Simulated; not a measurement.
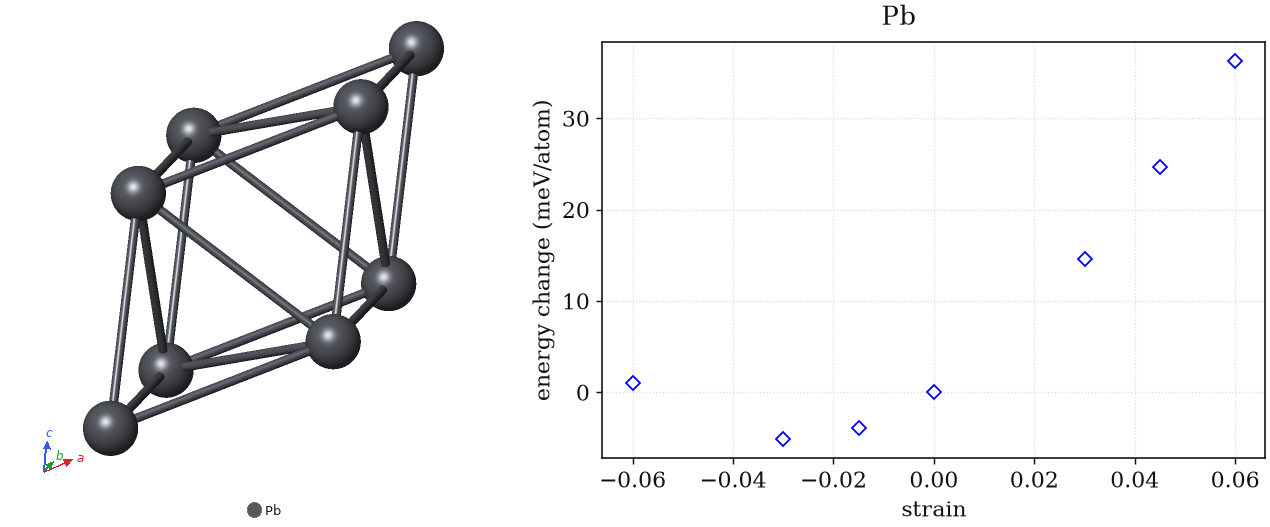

The plot gives the computed energy change against strain for Pb, space group Fm-3m (No. 225). The cell is drawn beside the plot.

Structure:
```yaml
crystal:
  lattice:
    - [0.00000, 2.46980, 2.46980]
    - [2.46980, 0.00000, 2.46980]
    - [2.46980, 2.46980, 0.00000]
  atoms:
    - { symbol: Pb, position: [0.00000, 0.00000, 0.00000] }
```

Computed with an electronic-structure code: homogeneous strain of a crystal along one Voigt pattern with engineering shear, fractional coordinates fixed, by plane-wave density functional theory with PAW datasets, free energies less that of the undisturbed cell; scalar-relativistic. Level: LDA, no spin polarisation.

wave cutoff 420 eV; k mesh 16×16×16; occupations Gaussian; smearing width 0.15 eV; k shift (0, 0, 0) (mesh steps); start as given; strain pattern (1, 0, 0, 0, 0, 0) (xx yy zz yz xz xy with engineering shear).

The points at strain −0.0450, 0.0150 and 0.0525 are left out of the plot. What values does the calculation give there?

```json
{"strain": "-0.0450", "energy change (meV/atom)": "-3.46"}
{"strain": "0.0150", "energy change (meV/atom)": "6.25"}
{"strain": "0.0525", "energy change (meV/atom)": "30.33"}
```

Caveats: reference crystal is not relaxed.

Run times: 10 of the runs behind this (LDA single point) took 1.4 to 4.2 s of wall time each (median 3.1 s), on one thread (processor not recorded). The program was a development build.
